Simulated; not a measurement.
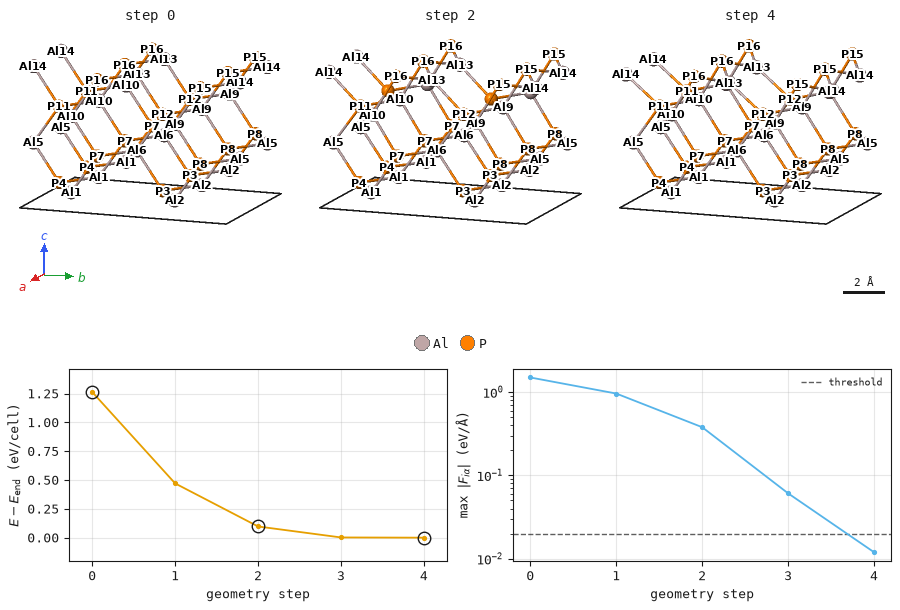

Frames of a constrained relaxation of a slab of composition AlP (cut from the F-43m phase), marked on the history of the run. A ball-and-stick model of the 2 × 1 repeat of the cell, outlined in the plane, without the vacuum (origin shifted), seen slightly off an axis.

Case: lower part held, upper part relaxed from the bulk's places. The slab is the (1 1 0) face of AlP. 8 atoms are held fixed.

The calculation used DFT PBEsol, scalar-relativistic, plane waves, PAW.

Input file:
```yaml
crystal:
  lattice:
    - [3.8681183878, 0.0, 0.0]
    - [0.0, 10.9406909697, 0.0]
    - [0.0, 0.0, 20.8021775816]
  atoms:
    - { symbol: Al, position: [0.5, 0.75, 0.3605391777] }
    - { symbol: Al, position: [0.5, 0.25, 0.3605391777] }
    - { symbol: P, position: [0.0, 0.125, 0.3605391777] }
    - { symbol: P, position: [0.0, 0.625, 0.3605391777] }
    - { symbol: Al, position: [0.0, 0.5, 0.4535130592] }
    - { symbol: Al, position: [0.0, 0.0, 0.4535130592] }
    - { symbol: P, position: [0.5, 0.875, 0.4535130592] }
    - { symbol: P, position: [0.5, 0.375, 0.4535130592] }
    - { symbol: Al, position: [0.5, 0.25, 0.5464869408] }
    - { symbol: Al, position: [0.5, 0.75, 0.5464869408] }
    - { symbol: P, position: [0.0, 0.625, 0.5464869408] }
    - { symbol: P, position: [0.0, 0.125, 0.5464869408] }
    - { symbol: Al, position: [0.0, 0.0, 0.6394608223] }
    - { symbol: Al, position: [0.0, 0.5, 0.6394608223] }
    - { symbol: P, position: [0.5, 0.375, 0.6394608223] }
    - { symbol: P, position: [0.5, 0.875, 0.6394608223] }
basis:
  ecutwfc: 420
kpoints:
  mp_grid: { grid: [7, 3, 1] }
hamiltonian:
  xc: pbesol
scf:
  occupations: { method: gaussian, width: 0.05 }
output:
  forces: true
  eigenvalues: true
  write_density: true
  write_potential: true
  elf: true
  volumetric_format: npy
relax:
  adjacent_minimum: "off"
  f_tol: 0.02
  max_steps: 90
  constraints: [{ sites: [0, 1, 2, 3, 4, 5, 6, 7] }]
efield:
  axis: 3
  dipole_correction: true
  ramp_width: 0.04
```

Command:
```bash
dft run input.yaml --threads 2 --pin off --max-ram 5120MiB --backend cpu --events-out ev --progress --plain --runs-dir out
```

What happens along the run?

Answer. After 4 geometry steps the energy has fallen by 1.263 eV per cell of the calculation. The largest force component left free by the constraints goes from 1.5 to 0.012 eV/Å. The largest moves, 0.60 Å, are those of Al13 and Al14. Al13 goes at 41° to the normal (−c side). By element the largest moves are Al 0.60 Å, P 0.22 Å. The lattice vectors keep their values. Some distances before and after: P7–Al10 2.369 → 2.428 Å, Al13–P16 2.369 → 2.319 Å, Al5–P11 2.369 → 2.386 Å, Al10–P11 2.369 → 2.361 Å. Bond angles that change, for instance: Al9–P15–Al14 109.5° → 91.1°, Al5–P11–Al14 109.5° → 93.9°, P11–Al14–P15 109.5° → 122.8°. The run took 100 s on 2 threads of Arm Neoverse V2 (shared host), peak memory 1 GiB. From step 0 to 2: Al atoms move most (0.39 Å), energy −1.166 eV per cell of the calculation. From step 2 to 4: Al atoms move most (0.22 Å), energy −97.1 meV per cell of the calculation.
